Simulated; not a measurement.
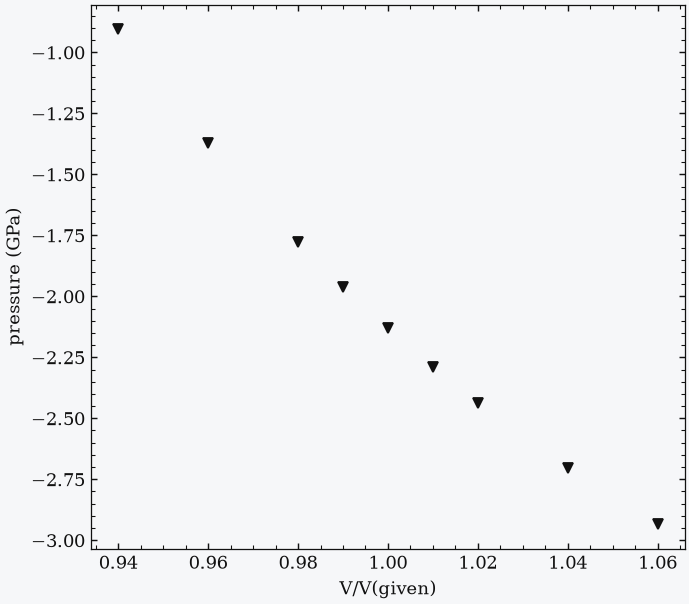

Figure. Pressure against V/V(given) for TlI, space group Pm-3m (No. 221).

V(given) is 36.99 Å³/atom.

The pressure falls from −0.906 GPa at V/V(given) 0.94 to −2.933 GPa at 1.06.

Method: periodic Kohn-Sham DFT of a crystal at fixed atoms, scaled to the stated factor times the given cell; pressure positive in compression. Level: LDA, no spin-orbit coupling.

method all-electron PAW; relativity scalar; k mesh 6×6×6; occupations Fermi–Dirac; smearing width 0.03 eV; nucleus Gaussian.

Cell as given: a = 4.198 Å, b = 4.198 Å, c = 4.198 Å, α = 90.00°, β = 90.00°, γ = 90.00°; 2 atoms.

Note: no spin-orbit coupling on heavy atoms; the volumes run don't bracket the minimum of the energy, so any equilibrium value is extrapolated.

Cost: 9 timed runs behind this (inputs of 2 atoms) took 4.1 to 10 s of wall time each (median 4.2 s), on one thread of Arm Neoverse V2. The hosts were shared, so the times are rough. The program was a development build.
